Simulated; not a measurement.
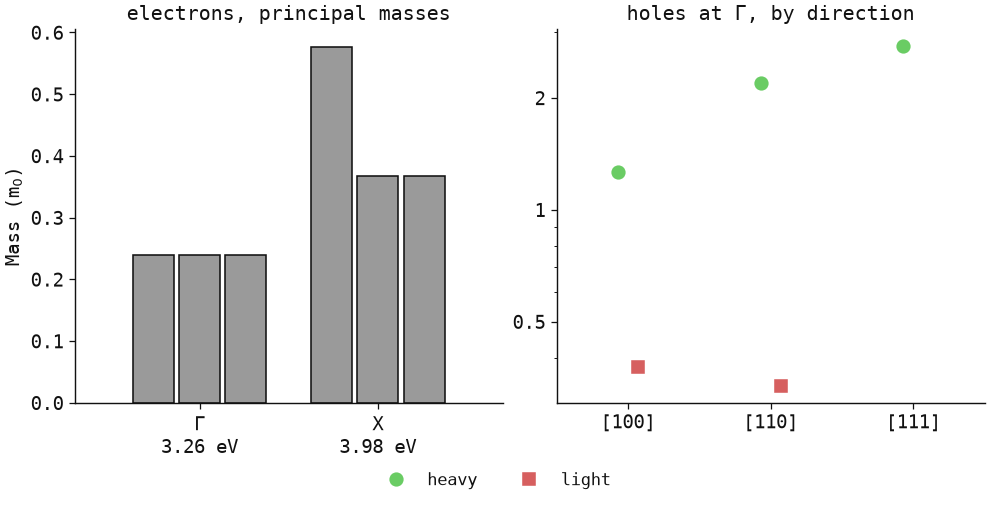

Effective masses at the band extrema of rocksalt NaI, space group Fm-3m, 2 atoms in the primitive cell, in a cell relaxed beforehand (cubic a = 6.262 Å), in units of the free-electron mass, from finite differences of the levels. Left, the three principal masses of each conduction valley, with its energy above the valence top; right, the masses of the bands that meet at the valence top. The light hole along [111] is left out. Each mass comes from the mean inverse mass of a pair of spin states, which spin-orbit coupling splits away from the extremum where the crystal has no centre of inversion.

Level of theory: LDA, all-electron LAPW, spin-orbit coupling, no magnetisation, 6×6×6 k mesh, fixed occupations.

Hole masses: heavy 1.26 and light 0.379 along [100], heavy 2.75 along [111].

Question: Estimate the light-hole mass along [111] from the Luttinger form.

Answer: Along [100] the inverse masses are γ1 ∓ 2γ2, so γ1 = 1.72 and γ2 = 0.46. Along [111] they are γ1 ∓ 2γ3 and add up to 2γ1, which gives a light mass of 0.326. The run gives 0.326, and γ3 = 0.68.

Question: What are the masses of the lowest valley?

Answer: It lies at Γ, 3.26 eV above the valence top, and is isotropic with m* = 0.239.

Not shown: a further valence band at Γ, 1.148 eV under the top.

| valley | energy (eV) | valleys | m1 | m2 | m3 |
| --- | --- | --- | --- | --- | --- |
| Γ | 3.26 | 1 | 0.239 | 0.239 | 0.239 |
| X | 3.98 | 3 | 0.576 | 0.367 | 0.367 |

LDA, GGA and most meta-GGA functionals understate gaps. An understated gap makes light masses too light.

Timing: the run behind this (2 atoms in its input) needed 29 s (wall time) on one thread of Arm Neoverse V2, with a peak memory of 0.35 GiB. The command was `dft run input.yaml --threads 1 --pin off --max-ram 3072MiB --backend cpu --events-out ev --progress --plain --runs-dir out`. The host was shared with other jobs. The program was a development build.
